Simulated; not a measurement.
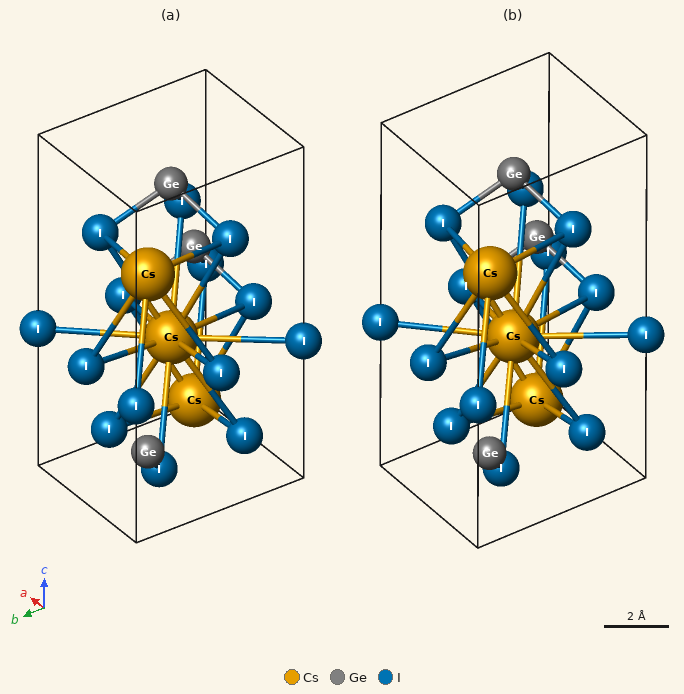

Left: crystalline CsGeI3 (built on the database structure type) at its r2SCAN-relaxed geometry. Right: the same structure after one change, at the same scale. The picture is a ball-and-stick view of the conventional cell (3 times the calculation's cell), seen from a free direction. Lengths and directions refer to the drawn axes.

Method: DFT, PBE, plane waves, PAW. Settings: plane-wave cutoff 420 eV; k-point mesh 4 × 4 × 4; occupations fermi dirac; smearing width 0.02 eV; no spin polarisation.

### What was changed?

The cell is strained by +4.2 % along [1 −1 2] and none across it (volume +4.2 %). The atoms were relaxed with r2SCAN under that strain, and this is a single point on that geometry.

### How do the computed properties respond?

The energy changes by less than 1 meV per atom. The pressure goes from 0.5 to 0.2 GPa. The principal stresses (compression positive) are 0.0 GPa along [1 −1 2] and 0.3 GPa across it. The largest force is 0.18 eV/Å, on the Ge atom, along +c. The forces have little in common with the displacements (cosine −0.24). Some distances before and after: Cs–I 4.453 → 4.642 to 4.795 Å, Cs–I 4.231 → 4.238 to 4.323 Å, Cs–I 4.341 → 4.268 to 4.376 Å, Ge–I 2.743 → 2.741 to 2.749 Å. The space group (tolerance 0.01 Å) goes from R3m (No. 160) to Cm (No. 8).

Run times: of two timed runs behind this (PBE single point; inputs of 5 atoms), the shorter took 7.7 s of wall time and the longer 8 s, on 4 threads of Arm Neoverse V1. Launch command: `dft run input.yaml --threads 4 --pin off --max-ram 4608MiB --backend cpu --events-out ev --progress --plain --runs-dir out`. The hosts were shared, and the program was a development build.
